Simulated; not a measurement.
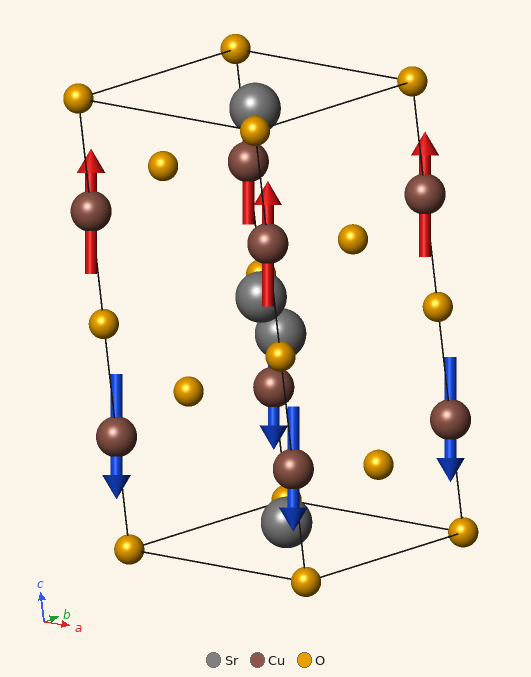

The image is a spheres-only drawing of a crystal, viewed slightly off an axis. The cell (the run's own, in a reduced setting) is drawn as a box. Arrows are the site magnetic moments above 0.25 μB (those induced on non-metal atoms are left out); longer means larger, and red and blue are up and down (without spin-orbit coupling the axis itself is arbitrary).

This is the lowest state found for Sr2CuO3. Setup: DFT, PAW plane waves, PBE+U; a basis cut at 420 eV, k-points about 0.30 Å⁻¹ apart, Fermi-Dirac smearing of 0.1 eV, U = 4.81 eV and J = 0.66 eV on Cu d, collinear spins.

Q: Describe the spin arrangement.

A: Antiferromagnetic (within this cell). Site moments: 1 Cu +0.3 μB and 1 Cu −0.3 μB. The net spin moment of the whole cell is 0.0 μB.

About the cell: it is a structure as deposited in the Crystallography Open Database, scaled to 100.3 % of the listed volume, and it is unrelaxed. It went into a calculation with the program.

Run time: the run behind this (12 atoms in its input) took 6.1 min of wall time on 2 threads (processor not recorded). The command was `dft run input.yaml --threads 2 --pin off --max-ram 5120MiB --backend cpu --events-out ev --progress --plain --runs-dir out`. The program was a development build.
